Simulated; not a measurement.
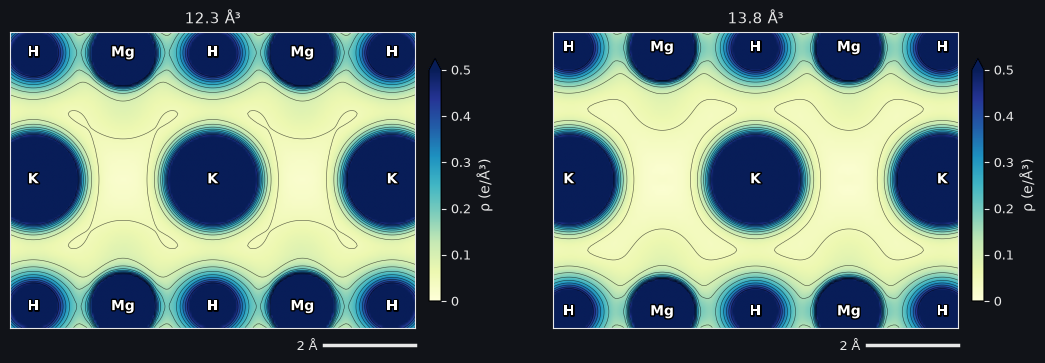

KMgH$_{3}$. The valence pseudo-density of cells scaled evenly to different volumes (given per atom above each panel), on the (101) plane of each (indices in the axes of the cell below), at one length scale and on one colour scale.

Computed with Kohn-Sham DFT of a periodic cell, PBE, built-in PAW.

The density is the valence pseudo-density of a PAW calculation; it isn't the true density close to the nuclei.

The largest cell:

```xyz
5
Lattice="4.1039 0.0000 0.0000 0.0000 4.1039 0.0000 0.0000 0.0000 4.1039" Properties=species:S:1:pos:R:3 pbc="T T T"
K     0.0000    0.0000    0.0000
Mg    2.0520    2.0520    2.0520
H     2.0520    2.0520    0.0000
H     2.0520    0.0000    2.0520
H     0.0000    2.0520    2.0520
```

| volume (Å³/atom) | Mg–H contact in the plane (Å) | ρ at its midpoint (e/Å³) | pressure (GPa) | gap on the mesh (eV) | 
| --- | --- | --- | --- | --- |
| 12.26 | 1.971 | 0.197 | 2.4 | 3.06 | 
| 13.30 | 2.026 | ? | ? | ? | 
| 13.82 | 2.052 | 0.176 | −1.8 | 2.63 | 

What values belong in the row with question marks?

Answer. Over the known rows ln ρ falls by 1.39 per Å of Mg–H distance (the line through the two), which gives 0.182 e/Å³ at 2.026 Å; the calculation gives 0.183 e/Å³. For the pressure, a straight line in volume between the neighbouring rows gives −0.4 GPa; the calculation gives −0.7. For the gap on the mesh, a straight line in volume between the neighbouring rows gives 2.77 eV; the calculation gives 2.77.

Run times: 3 timed runs behind this (PBE single point; inputs of 5 atoms) took 1.6 to 1.7 s of wall time each, on 2 threads of Arm Neoverse N1. Launch command: `dft run input.yaml --threads 2 --pin off --max-ram 5120MiB --backend cpu --events-out ev --progress --plain --runs-dir out`. The hosts were shared, and the program was a development build.
